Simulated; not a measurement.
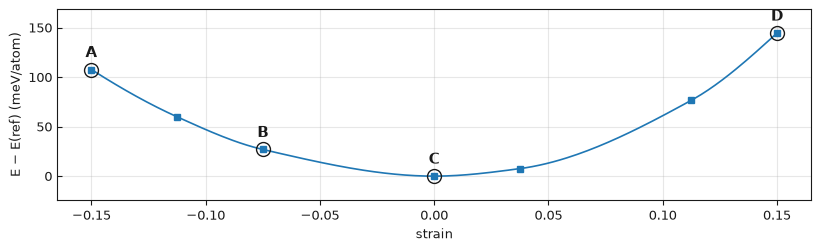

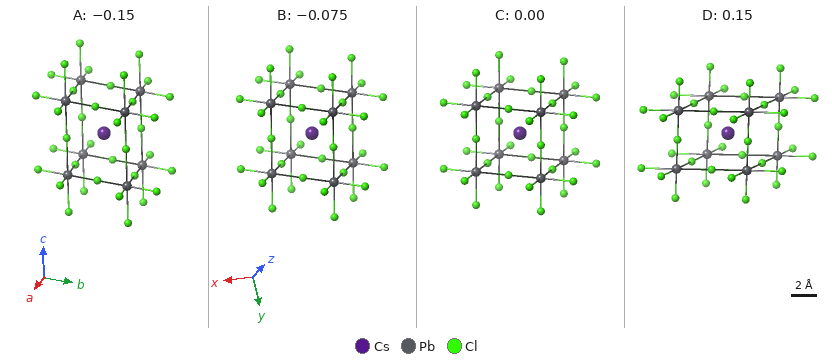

A scan of a crystal of CsPbCl3 (R32): the cell is strained along x and oppositely along y, with the atoms kept at their fractional coordinates. x, y and z are the Cartesian axes of the input. The lettered frames are marked on the plot. The picture is a ball-and-stick view of the cell of the calculation, seen slightly off an axis.

Theory: DFT PBEsol, scalar-relativistic, plane waves, PAW. Settings: plane-wave cutoff 420 eV; k-point mesh 6 × 6 × 6; occupations gaussian; smearing width 0.05 eV; no spin polarisation. Energies (free energies at the smearing named) are counted from the relaxed crystal.

Question: What does the scan show?

Answer: Of the computed points the lowest is at the strain 0.00, 0.0 meV/atom. The distortion takes the space group from R32 to C2. At the strain −0.15 the cell of the drawing goes a 5.619 → 5.375 Å, b 5.619 → 5.375 Å, c 5.619 → 6.193 Å, α 90.0° → 95.9°, β 90.0° → 95.9°, γ 90.0° → 77.9°.

The computed points:

```csv
strain,E − E(ref) (meV/atom)
−0.1500,107.7
−0.1125,59.9
−0.0750,27.0
0.0000,0.0
0.0375,7.6
0.1125,76.6
0.1500,144.6
```

Timing: 7 of the runs behind this (PBEsol single point; inputs of 5 atoms) needed 36 to 71 s of wall time each (median 64 s), on one thread of Intel Xeon at 2.5 GHz (Skylake/Cascade Lake). Launch command: `dft run input.yaml --threads 1 --pin off --max-ram 2560MiB --backend cpu --events-out ev --progress --plain --runs-dir out`. The hosts were shared with other jobs. The program was a development build.
